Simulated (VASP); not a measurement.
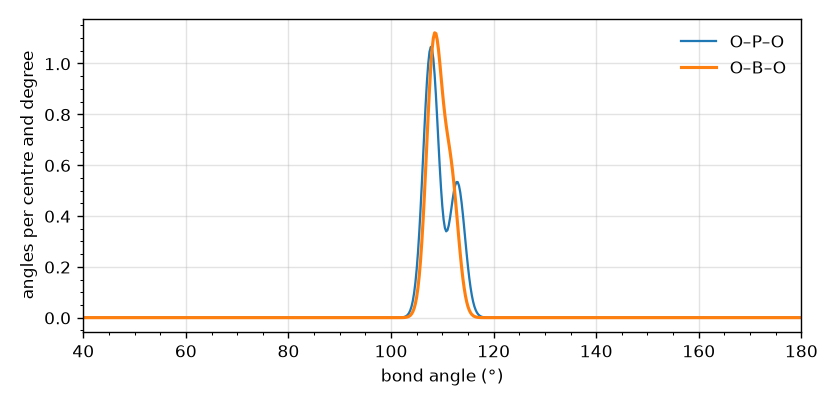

Bond-angle distributions computed from the structure of BPO₄; each angle is a Gaussian of σ = 1.5°. Bonds counted: O–P up to 2.01 Å, B–O up to 1.74 Å. Structure used: coordinates from a relaxation with VASP Kohn-Sham DFT of a periodic cell, PBE with MBD, VASP PAW PBE potentials, recommended (VASP).

**Give the groups of angles for each curve.**

O–P–O: 108° (4 per centre); 113° (2 per centre)
O–B–O: 108–112° (6 per centre)

**What coordination geometry do the angles point to, counting the bonds named above alone?**

P has 4 O neighbours in a tetrahedral arrangement (distorted); B has 4 O neighbours in a tetrahedral arrangement.

The structure has space group I-4 (No. 82); other forms of this composition would give other results.

Cost: the VASP run behind this (6 atoms in its input) took 18 min (wall time) on one MPI rank of Intel Xeon 6975P-C (Granite Rapids). The command was `mpirun -np 1 vasp_std > vasp.out`. The host was shared, so the time is rough.
